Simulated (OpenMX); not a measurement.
## A series of single points on Mg

System: Mg (I4/mmm, 1 atom in the cell).
Method: Kohn-Sham DFT of a periodic cell, PBE, OpenMX 2013 PBE set, no spin polarisation (OpenMX 3.8.5).

The 7 runs differ only in the geometry, by an even scaling of the cell at fixed fractional positions. The structure derives from a Materials Project entry.

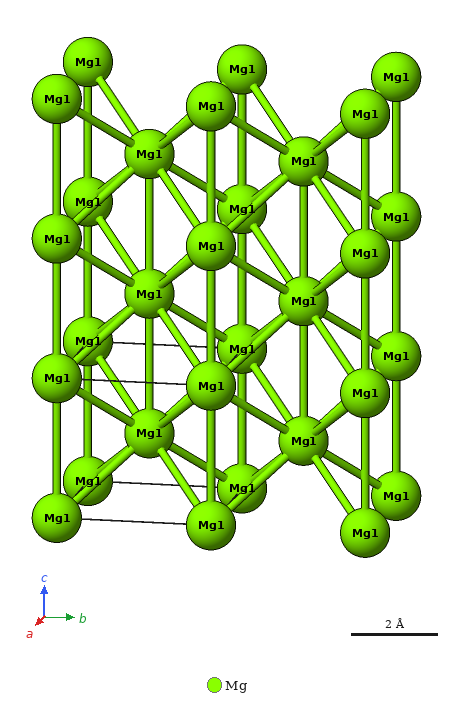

Figure 1. The structure of run 4 (ball-and-stick view of the cell 2 times as large as that of the calculation, set on its symmetry axes, repeated 1 × 2 × 3, seen slightly off an axis; atoms are numbered from 1 in the order of the input).

## Input of run 4
```
System.CurrrentDirectory             ./
System.Name                          Mg
DATA.PATH                            ./DFT_DATA13
level.of.stdout                      1
level.of.fileout                     0
Species.Number                       1
<Definition.of.Atomic.Species
  Mg  Mg7.0-s3p2d1           Mg_PBE13
Definition.of.Atomic.Species>

Atoms.Number                         1
Atoms.SpeciesAndCoordinates.Unit     FRAC
<Atoms.SpeciesAndCoordinates
    1  Mg    0.0000000000    0.0000000000    0.0000000000   4.000  4.000
Atoms.SpeciesAndCoordinates>

Atoms.UnitVectors.Unit               Ang
<Atoms.UnitVectors
    -1.8359916300    1.8359916300    1.6794040200
     1.8359916300   -1.8359916300    1.6794040200
     1.8359916300    1.8359916300   -1.6794040200
Atoms.UnitVectors>

scf.XcType                           GGA-PBE
scf.SpinPolarization                 off
scf.ElectronicTemperature            580.226
scf.energycutoff                     260.0
scf.maxIter                          100
scf.EigenvalueSolver                 band
scf.Kgrid                            11 11 11
scf.Mixing.Type                      rmm-diisk
scf.Init.Mixing.Weight               0.05
scf.Min.Mixing.Weight                0.001
scf.Max.Mixing.Weight                0.3
scf.Mixing.History                   25
scf.Mixing.StartPulay                8
scf.criterion                        1.0e-8
scf.stress.tensor                    on
MD.Type                              nomd
```

Command:
```bash
openmx Mg.dat -nt 1 > Mg.std
```

Lattice vectors (Å) and fractional positions of run 4:
```
  -1.835992    1.835992    1.679404
   1.835992   -1.835992    1.679404
   1.835992    1.835992   -1.679404
Mg  0.000000  0.000000  0.000000
```

Run 3 has the same physical settings and fractional positions; its lattice vectors (Å) are:
```
  -1.823669    1.823669    1.668133
   1.823669   -1.823669    1.668133
   1.823669    1.823669   -1.668133
```

## Results, with one run withheld

| run | volume per atom (Å³) | free energy per atom, from the lowest run given (meV) |
| --- | --- | --- |
| 1 | 21.286 | 37.54 |
| 2 | 21.738 | 25.02 |
| 3 | 22.191 | ? |
| 4 | 22.644 | 8.11 |
| 5 | 23.097 | 3.37 |
| 6 | 23.550 | 0.71 |
| 7 | 24.003 | 0.00 |

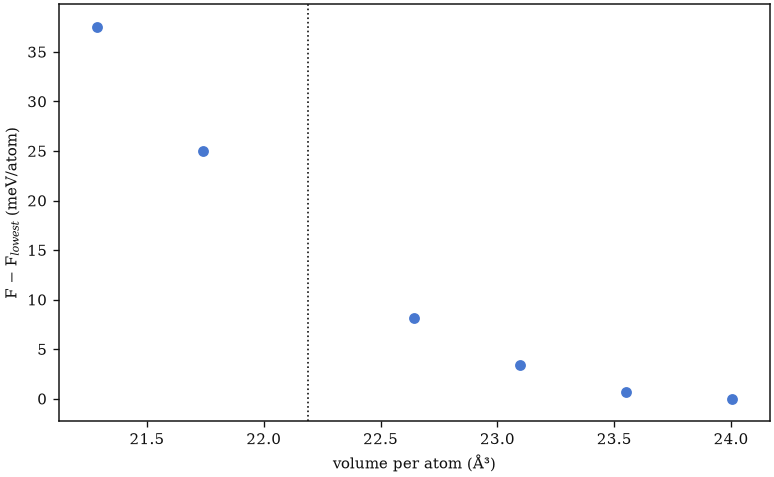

Figure 2. Free energy per atom of the runs given; the dotted line marks run 3.

Estimate the energy of run 3 from the others.

A cubic polynomial in V^(−2/3) (the Birch–Murnaghan form), fitted to the 6 runs given, misses them by at most 0.03 meV per atom. With x = V^(−2/3) − 0.12479 Å⁻², it reads F = 7.6172 + 3440.5 x + 3.8769e+05 x² − 92505 x³ (meV per atom). At run 3 it gives 15.28 meV per atom, and the run itself gives 15.28. The fit has its minimum at 23.948 Å³ per atom, where V d²F/dV² gives 33.5 GPa. Cell shape and fractional positions are held, so this is the stiffness under even scaling; the relaxed bulk modulus wasn't computed.

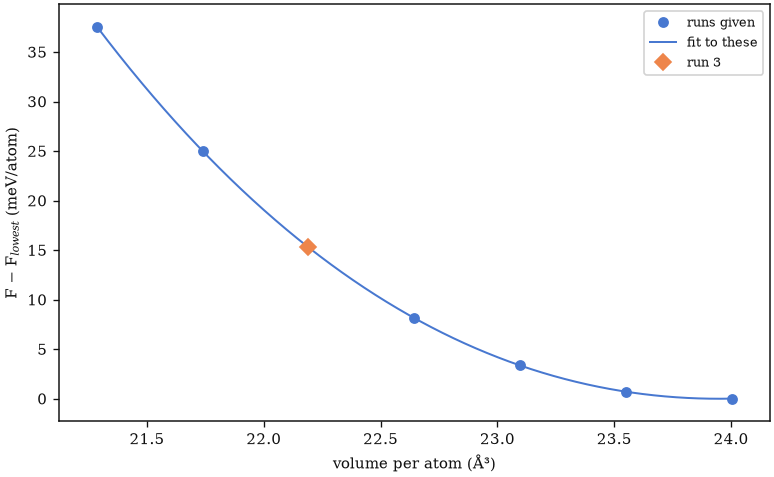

Figure 3. The fit and the withheld run.

## Some lines of the output (run 3)
```
[...]
  Cell_Volume =    149.754250101418 (Bohr^3)
        Total energy (Hartree) at MD = 1
   kloop=0
   kloop=1
   kloop=665
```

Notes: With a small basis of atomic orbitals these values can differ much from converged plane-wave results.

Timing: 7 timed runs behind this (PBE single point) took 13 to 16 s of wall time each (median 14 s), on one thread of Arm Neoverse V1. The hosts were shared with other jobs.
